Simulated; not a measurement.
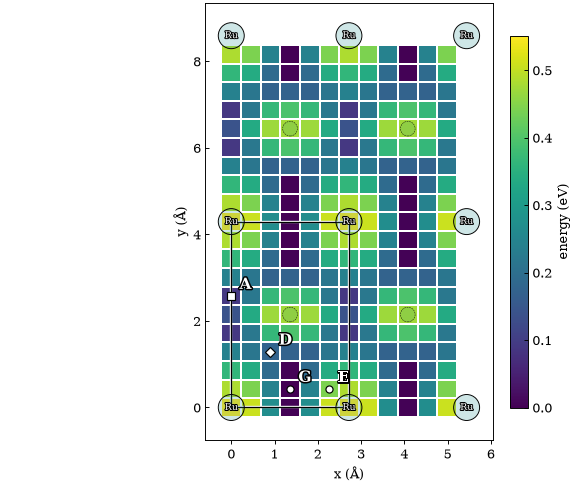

H on a Ru(100) slab cut from the P6_3/mmc phase, its upper half relaxed before the scan (6 atoms of substrate and one adsorbate in a 1 × 1 cell). H is moved over the surface cell; relaxed at each place: the height of the adsorbate's atoms; substrate rigid; the origin of the map has the adsorbate above Ru6. Places are given modulo a cell vector. The map is drawn in real space over the plane of the surface. Grid: 6 × 10 points; 24 points were computed and 36 follow by symmetry. Energies: eV, counted from the lowest grid point. With one adsorbate in each 1 × 1 cell, its nearest image is 2.7 Å away, so neighbouring adsorbates interact. Theory: DFT PBE, scalar-relativistic, plane waves, PAW. Settings: cutoff 420 eV, k-mesh 10×6×1, gaussian smearing 0.1 eV, no spin polarisation.

Drawn: one coloured cell a grid point, labelled circles for the atoms of the top layer and small ones for the second layer, the outline of one cell of the 2 × 2 shown, lettered points.

Is E the lowest point of the computed grid?

No. E lies 0.442 eV above the lowest grid point, which is at (3/6, 1/10) of the cell vectors [nearest 2 Ru at 1.81 Å].

Rank the lettered points by energy, lowest first.

G (0.000 eV), A (0.089 eV), D (0.174 eV), E (0.442 eV).

PAW datasets: the set soft_1.

Timing: the run behind this (7 atoms in its input) took 5.1 min on 4 threads of Intel Xeon 6975P-C (Granite Rapids). Command: `dft run input.yaml --threads 4 --pin off --max-ram 12288MiB --backend cpu --events-out ev --progress --plain --runs-dir out`. The host was shared, so the time is rough. The program was a development build.
